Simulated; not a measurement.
System: SrCl₂ (space group Fm-3m).

Method: all-electron LAPW DFT, no spin polarisation; energies at scaled volumes of the given cell, shape and fractions fixed, counted from the fit's minimum, third-order Birch-Murnaghan fit. All runs: no spin polarisation.

k mesh 7×7×7; occupations Fermi–Dirac; smearing width 0.05 eV; potentials all electron LAPW, scalar relativistic.

What does the calculation give for the energy against volume, with one curve for each functional? The cases: r2SCAN; PBEsol.

The fitted equilibrium volumes, smallest first, are PBEsol 27.472, r2SCAN 28.506 Å³/atom. The fitted bulk moduli, smallest first, are r2SCAN 37.5, PBEsol 38.0 GPa.

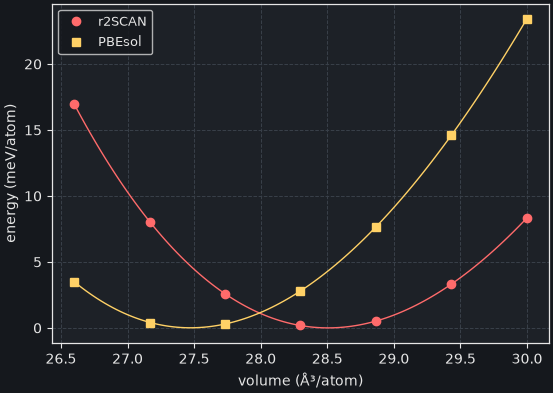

Cost: of two timed runs behind this (inputs of 3 atoms), the shorter needed 23 s of wall time and the longer 29 s, on 2 threads of Intel Xeon Platinum 8259CL (Skylake/Cascade Lake). The hosts were shared, and the program was a development build.
